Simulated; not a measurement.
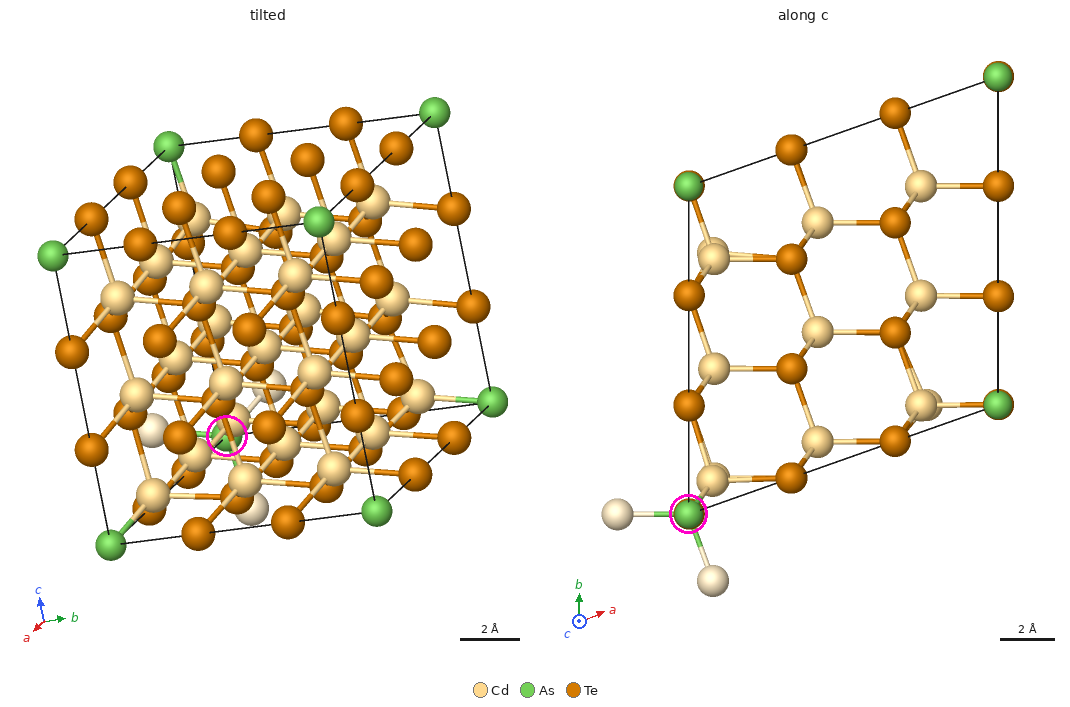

We look at a ball-and-stick model of the crystal slightly off an axis and along the c axis. The parallelepiped is the simulation cell. The neighbours of the ringed atom that lie outside the box are added in fainter colours.

The composition is Cd$_{27}$Te$_{26}$As.

**What lies around Te?**

Each Te has four Cd in a tetrahedral arrangement at about 2.9 Å.

**How far does the bonding extend?**

The bonds build a three-dimensional framework.

The model was built from a structure listed in the Materials Project, repeated into a supercell with a point defect put in. The atoms were relaxed in a fixed cell with the program, DFT PBE, scalar-relativistic, plane waves, PAW.

The PBE relaxation behind this (54 atoms in its input) needed 22 min of wall time on 8 threads of Intel Xeon Platinum 8259CL (Skylake/Cascade Lake), with a peak memory of 16 GiB. The host was shared, and the program was a development build.
